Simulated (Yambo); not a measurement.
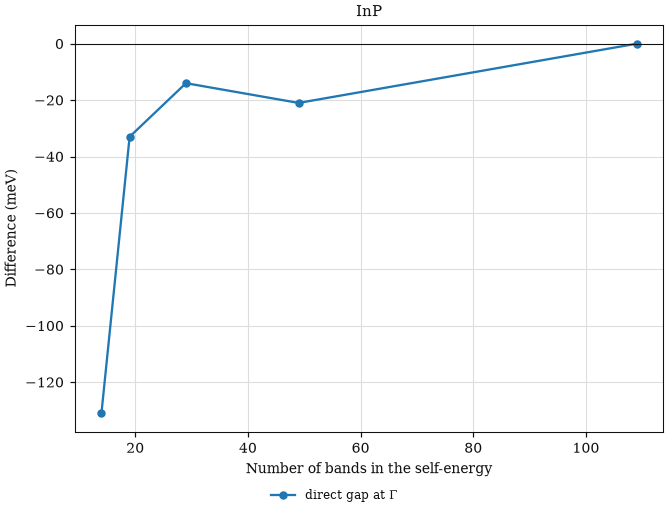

G0W0 gaps of zincblende InP, space group F-43m, 2 atoms in the primitive cell (cubic a = 5.861 Å) as the number of bands in the self-energy is raised, all else fixed. The plot shows differences from the last run. Method: PBE, PseudoDojo 0.4.1 SR PBE standard, no spin polarisation, no spin-orbit coupling, 6×6×6 k mesh, 952 eV cutoff, fixed occupations (Yambo); in the last run, G0W0 with frequency dependence of W plasmon pole, bands in the response 109, bands in the self-energy 109, cutoff of the response matrix 6 Ry and cutoff of exchange and Vxc 70 Ry.

**Which number of bands in the self-energy is enough for 10 meV?**

The direct gap at Γ starts −131 meV from the last run and still moves by 21 meV in the last step, from 49 to 109. This holds at the response cutoff of these runs; a larger one needs more bands. The approach isn't monotonic.

| number of bands in the self-energy | direct gap at Γ (eV) |
| --- | --- |
| 14 | 0.951 |
| 19 | 1.049 |
| 29 | 1.068 |
| 49 | 1.061 |
| 109 | 1.082 |

The potentials hold a filled d shell without the s and p states of that shell, which can shift GW and Hartree-Fock gaps by tenths of an eV. Spin-orbit coupling is left out, which matters for In. The settings that aren't varied aren't converged either.

Timing: 5 timed runs behind this (inputs of 2 atoms) took 7.8 s to 14 min of wall time each (median 11 s), on one thread of Arm Neoverse V1. The hosts were shared with other jobs. The ground-state runs before Yambo's aren't counted.
